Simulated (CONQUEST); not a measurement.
## Energy of Cl along an even scaling of the cell

System: Cl (Cmce, 8 atoms in the cell).
Method: Kohn-Sham DFT of a periodic cell, PBEsol, PseudoDojo NC PBEsol, no spin polarisation (CONQUEST 1.3).

The 7 runs differ only in the geometry, by an even scaling of the cell at fixed fractional positions. The structure derives from an entry of the Crystallography Open Database.

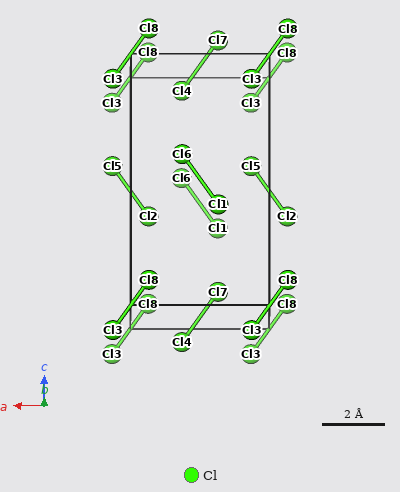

Figure 1. The structure of run 4 (ball-and-stick view of the cell of the calculation, seen at an oblique angle; atoms are numbered from 1 in the order of the input).

### Input of run 4
```
IO.Title Cl
IO.Coordinates coords.dat
IO.FractionalAtomicCoords T
IO.Iprint 2
IO.Iprint_init 1
General.NumberOfSpecies 1
General.PseudopotentialType hamann
AtomMove.TypeOfRun static
AtomMove.FullStress T
Grid.PointsAlongX 48
Grid.PointsAlongY 60
Grid.PointsAlongZ 80
DM.SolutionMethod diagon
Diag.MPMesh T
Diag.GammaCentred T
Diag.MPMeshX 6
Diag.MPMeshY 4
Diag.MPMeshZ 4
Diag.kT 0.00183747
minE.SCTolerance 1e-6
SC.MaxIters 100
IO.AtomChargeOutput T
%block ChemicalSpeciesLabel
1 35.450 Cl
%endblock
```

Command:
```bash
OMP_NUM_THREADS=1 Conquest
```

Lattice vectors (Å) and fractional positions of run 4:
```
   4.500000    0.000000    0.000000
   0.000000    6.290000    0.000000
   0.000000    0.000000    8.210000
Cl  0.370000  0.000000  0.400000
Cl  0.870000  0.500000  0.400000
Cl  0.130000  0.000000  0.900000
Cl  0.630000  0.500000  0.900000
Cl  0.130000  0.500000  0.600000
Cl  0.630000  0.000000  0.600000
Cl  0.370000  0.500000  0.100000
Cl  0.870000  0.000000  0.100000
```

Run 6 has the same physical settings and fractional positions; its lattice vectors (Å) are:
```
   4.559217    0.000000    0.000000
   0.000000    6.372773    0.000000
   0.000000    0.000000    8.318039
```

### Results, with one run withheld

```tsv
run	volume per atom (Å³)	free energy per atom, from the lowest run given (meV)	pressure (GPa)	gap on the mesh (eV)
1	27.305	2.67	1.09	2.63
2	27.886	0.07	0.35	2.56
3	28.467	0.00	−0.29	2.49
4	29.048	2.02	−0.81	2.42
5	29.629	6.01	−1.38	2.35
6	30.210	?	?	?
7	30.791	19.16	−2.22	2.21
```

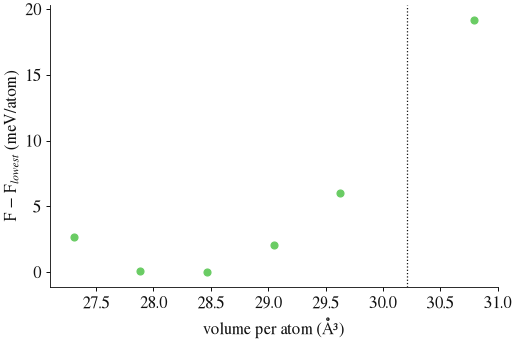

Figure 2. Free energy per atom of the runs given; the dotted line marks run 6.

What should run 6 give?

A cubic polynomial in V^(−2/3) (the Birch–Murnaghan form), fitted to the 6 runs given, misses them by at most 0.03 meV per atom. With x = V^(−2/3) − 0.10639 Å⁻², it reads F = 0.95605 − 1584.8 x + 5.1822e+05 x² + 3.6953e+05 x³ (meV per atom). At run 6 it gives 11.80 meV per atom, and the run itself gives 11.84. The slope of the fit gives a pressure −dF/dV of −1.82 GPa there, and the run prints −1.80 GPa. The fit has its minimum at 28.208 Å³ per atom, where V d²F/dV² gives 30.6 GPa. Cell shape and fractional positions are held, so this is the stiffness under even scaling; the relaxed bulk modulus wasn't computed and can be far lower in a crystal of layers, chains or molecules like this one. The gap on the mesh goes, without turning, from 2.63 eV in run 1 to 2.21 eV in run 7; run 6 has 2.28 eV. These are gaps of this functional on this mesh, which can miss the band edges; they aren't the measured gap.

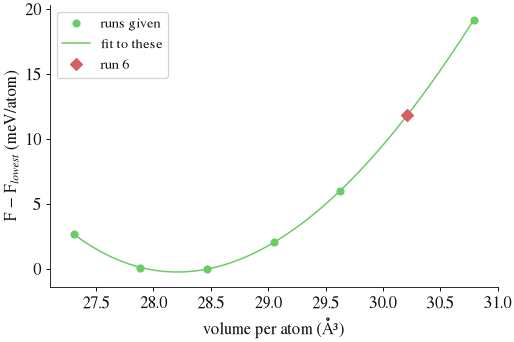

Figure 3. The fit and the withheld run.

### Some lines of the output (run 6)
```
[...]
      Using Fermi-Dirac smearing
          DFT Total Energy                 :      -130.756806539216797 Ha
          DFT Total Energy                 :      -130.774303918024884 Ha
          DFT Total Energy                 :      -130.776162553902623 Ha
          DFT Total Energy                 :      -130.776412671755963 Ha
          DFT Total Energy                 :      -130.776413833077669 Ha
          DFT Total Energy                 :      -130.776413913734729 Ha
          DFT Total Energy                 :      -130.776413917776637 Ha
      |* DFT total energy        =      -130.776413917776637 Ha
    force: Average pressure:     -1.79881707 GPa
```

Notes: With a small basis of atomic orbitals these values can differ much from converged plane-wave results.

Timing: 7 timed runs behind this (PBEsol equation of state) took 37 to 41 s of wall time each (median 40 s), on one thread of Intel Xeon Platinum 8375C (Ice Lake). The hosts were shared with other jobs.
